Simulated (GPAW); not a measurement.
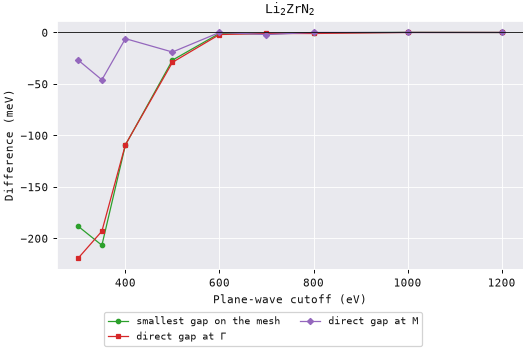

Gaps of Li$_{2}$ZrN$_{2}$, space group P-3m1 (No. 164), 5 atoms in the cell (a = 3.278 Å, c = 5.434 Å (hexagonal axes)) as the plane-wave cutoff is raised, all else fixed. The plot shows differences from the last run. The cell is at −7 GPa in LDA. Method: LDA, the program's PAW data sets (release 1.2.1) made for this functional, no spin polarisation, no spin-orbit coupling, 6×6×3 k mesh, Fermi-Dirac smearing of 0.05 eV (GPAW 26.7.0).

> How well are these gaps converged with the plane-wave cutoff?

The smallest gap on the mesh starts −188 meV from the last run and stays within 10 meV of it from 600 eV on. The direct gap at Γ starts −219 meV from the last run and stays within 10 meV of it from 600 eV on. The direct gap at M starts −27 meV from the last run and stays within 10 meV of it from 600 eV on. The approach isn't monotonic for the smallest gap on the mesh and direct gap at M.

```csv
plane-wave cutoff,smallest gap on the mesh (eV),direct gap at Γ (eV),direct gap at M (eV)
300 eV,1.520,2.673,2.919
350 eV,1.502,2.699,2.900
400 eV,1.599,2.783,2.940
500 eV,1.682,2.863,2.927
600 eV,1.708,2.890,2.946
700 eV,1.707,2.891,2.944
800 eV,1.708,2.891,2.946
1000 eV,1.709,2.892,2.946
1200 eV,1.709,2.892,2.946
```

The k mesh is coarse. LDA, GGA and most meta-GGA functionals understate gaps. The cell comes from a database of computed structures, and whether it is the stable form of this composition wasn't checked.

Time and hardware: 9 timed runs behind this took 4.3 to 23 s of wall time each (median 7.8 s), on one thread of Intel Xeon 6975P-C (Granite Rapids). The hosts were shared, so the times are rough.
